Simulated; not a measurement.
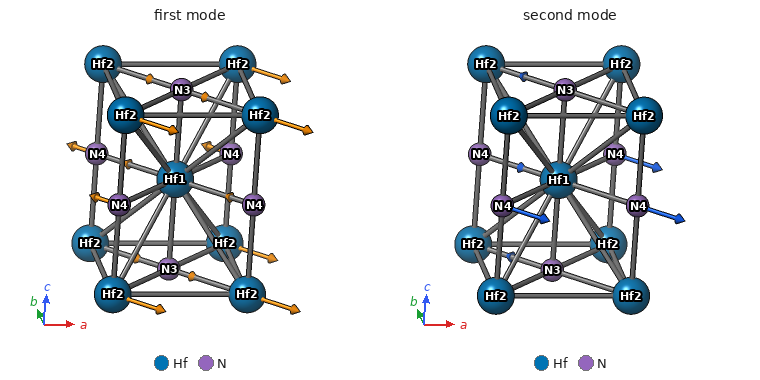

The system is HfN (Fm-3m, No. 225; 4 atoms in the cell); the picture shows the reference structure; its two panels give the patterns of the first and the second mode as arrows. 
- The energy is mapped over two normal modes frozen in (zone-centre modes of the 4-atom cell of this scan, which folds in the wave vector (0, 1/2, 1/2) of the primitive cell).
- The first coordinate is: amplitude of mode 4 (147 cm⁻¹), largest displacement; the second: amplitude of mode 11 (507 cm⁻¹), largest displacement.
- Nothing is relaxed (the cell and all other modes fixed).
- The grid has 7 × 7 points; 25 points were computed and 24 follow by symmetry.
- Points are written as (first, second).
- All energies are given in meV per cell relative to the lowest grid point.
- Level of theory: DFT PBEsol, scalar-relativistic, plane waves, PAW. Settings: cutoff 520 eV, k-mesh 14×14×10 in the order of the run's cell vectors, gaussian smearing 0.15 eV, no spin polarisation.

Its coordinates:

```
CELL_PARAMETERS angstrom
0.00000 -2.25080 -2.25080
0.00000 2.25080 -2.25080
4.50160 0.00000 0.00000
ATOMIC_POSITIONS crystal
Hf 0.50000 0.50000 0.50000
Hf 0.00000 0.00000 0.00000
N 0.50000 0.50000 0.00000
N 0.00000 0.00000 0.50000
```

Range: amplitude of mode 4 (147 cm⁻¹), largest displacement from −0.064 to 0.064 Å; amplitude of mode 11 (507 cm⁻¹), largest displacement from −0.067 to 0.067 Å.

What will the energy surface look like?

The lowest grid point is at (0.000 Å, 0.000 Å). No other kind of well shows on this grid. The highest grid point, (−0.064 Å, −0.067 Å), lies 122 meV above the lowest.

| second ↓, first → | −0.064 | −0.043 | −0.021 | 0.000 | 0.021 | 0.043 | 0.064 |
| --- | --- | --- | --- | --- | --- | --- | --- |
| 0.067 | 121 | 88 | 68 | 62 | 68 | 88 | 122 |
| 0.045 | 87 | 54 | 34 | 27 | 34 | 54 | 87 |
| 0.022 | 66 | 33 | 13 | 7 | 13 | 33 | 66 |
| 0.000 | 59 | 26 | 7 | 0 | 7 | 26 | 59 |
| −0.022 | 66 | 33 | 13 | 7 | 13 | 33 | 66 |
| −0.045 | 87 | 54 | 34 | 27 | 34 | 54 | 87 |
| −0.067 | 122 | 88 | 68 | 62 | 68 | 88 | 121 |

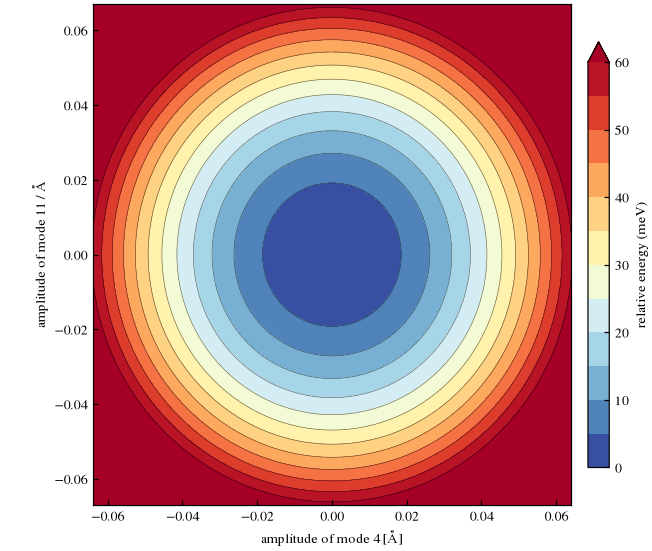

In the figure: filled contours, one colour for all values above the top of the scale. Between grid points the surface is interpolated.

Time for the 25 points that were run: 16 min on 2 threads of Arm Neoverse N1, on a shared host.

PAW datasets: the set soft_1.
